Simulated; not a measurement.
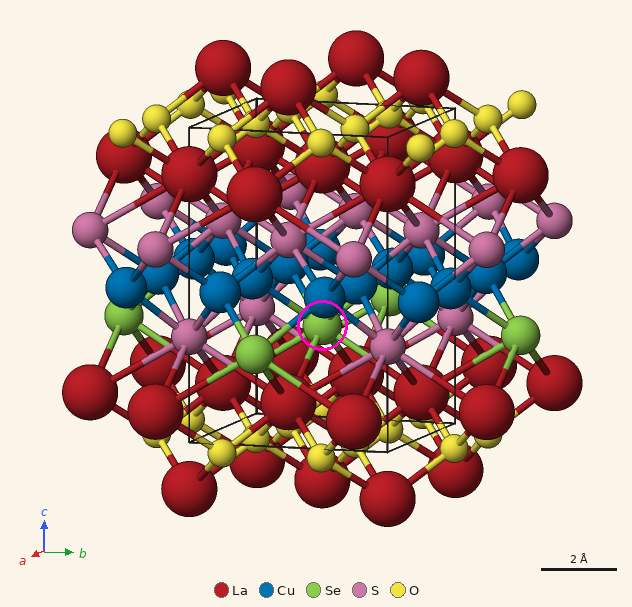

View slightly off an axis, drawn as a ball-and-stick model. Lines trace the edges of the conventional unit cell. Outside the box, the atoms bonded to those within are drawn.

The composition is La4Cu4SeS3O4.

Question: To which atoms is each S bonded?

Answer: Each S has four La and four Cu (about 3.3 Å to La, 2.4 Å to Cu).

Question: Which atom does the ring mark, and what are its neighbours?

Answer: It is the only selenium atom in the cell, bonded to four La and four Cu (about 3.3 Å to La, 2.5 Å to Cu).

Question: In how many dimensions do the bonds extend?

Answer: The bonds build a three-dimensional framework.

The model was built from a structure listed in the Materials Project. Earlier steps of the study may have refined or changed the cell and positions. It was run through an electronic-structure code as a DFT input.

Time and hardware: the PBE0 single point behind this (16 atoms in its input) needed 3 min on one NVIDIA H100 GPU, with 2 threads of AMD EPYC 7R13 (Zen 3). The host was shared, so the time is rough. The program was a development build.
